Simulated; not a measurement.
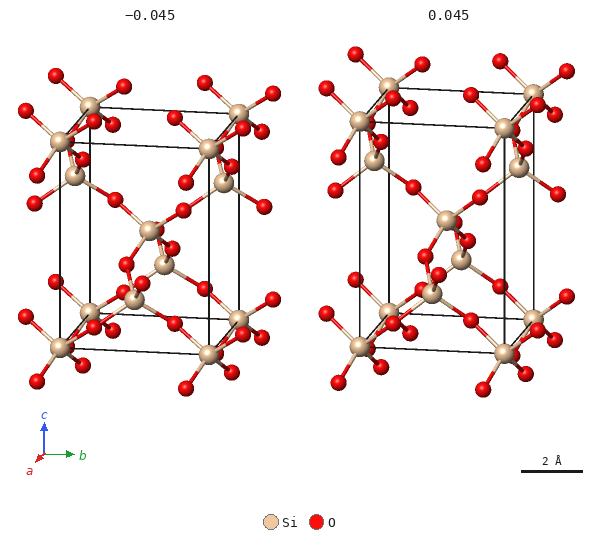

Crystalline SiO2 (set up in I-42d), under uniaxial strain along c (a, b and atoms relaxed), with energies (extrapolated to zero smearing) counted from the relaxed crystal, which is the row at zero. The picture shows the first and the last member. Style: ball-and-stick. Shown: the cell of the calculation, slightly off an axis.

Computed with an electronic-structure code: DFT LDA, scalar-relativistic, plane waves, PAW. (plane-wave cutoff 420 eV; k-point mesh 6 × 6 × 4; occupations gaussian; smearing width 0.02 eV; no spin polarisation; force threshold 0.008 eV/Å)

```tsv
strain	energy (meV/atom)	a (Å)	c (Å)	band gap (eV)
−0.045	6.29	4.993	6.961	5.84
−0.03	2.81	4.971	7.070	5.82
−0.015	0.75	4.950	7.179	5.79
0.0	0.00	4.929	7.289	5.76
0.015	0.85	4.902	7.398	5.72
0.03	?	?	?	?
0.045	7.55	4.846	7.617	5.63
```

**Estimate the missing row from the others, and compare with the calculation.**

A parabola through three neighbouring rows (0.0, 0.015, 0.045) gives, with Lagrange weights, (−0.3333)(0.00) + (1.0000)(0.85) + (0.3333)(7.55) = 3.37 meV/atom. The calculation gives 3.35 meV/atom (a = 4.876 Å, c = 7.507 Å). The estimate is 0.02 meV/atom too high. For the gap a parabola through the rows 0.0, 0.015, 0.045 gives 5.68 eV, and the calculation 5.68 eV (semilocal gaps, lower than measured ones as a rule). From the first member to the last: O–Si 1.607 → 1.611 Å.

The whole series:

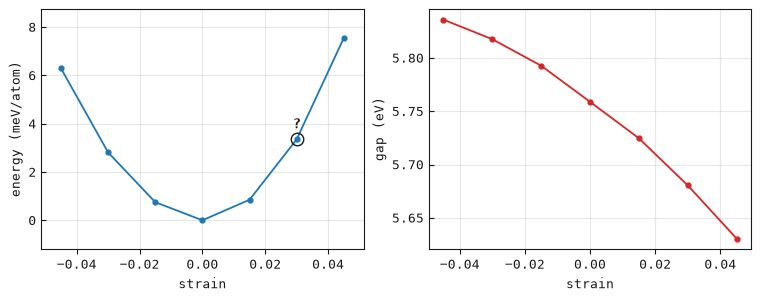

Whether another phase lies lower wasn't checked.

Wall time of the runs with 12 atoms in the input, where recorded: LDA single point, 23 s on one thread of virtual AMD Turin (Zen 5); LDA cell relaxation (6 runs), 3.5 to 5.5 min each on one thread of Intel Xeon at 2.5 GHz (Skylake/Cascade Lake). Launch command: `dft run input.yaml --threads 1 --pin off --max-ram 2560MiB --backend cpu --events-out ev --progress --plain --runs-dir out`. Each time covers all that its run computed. The hosts were shared with other jobs. The program was a development build.
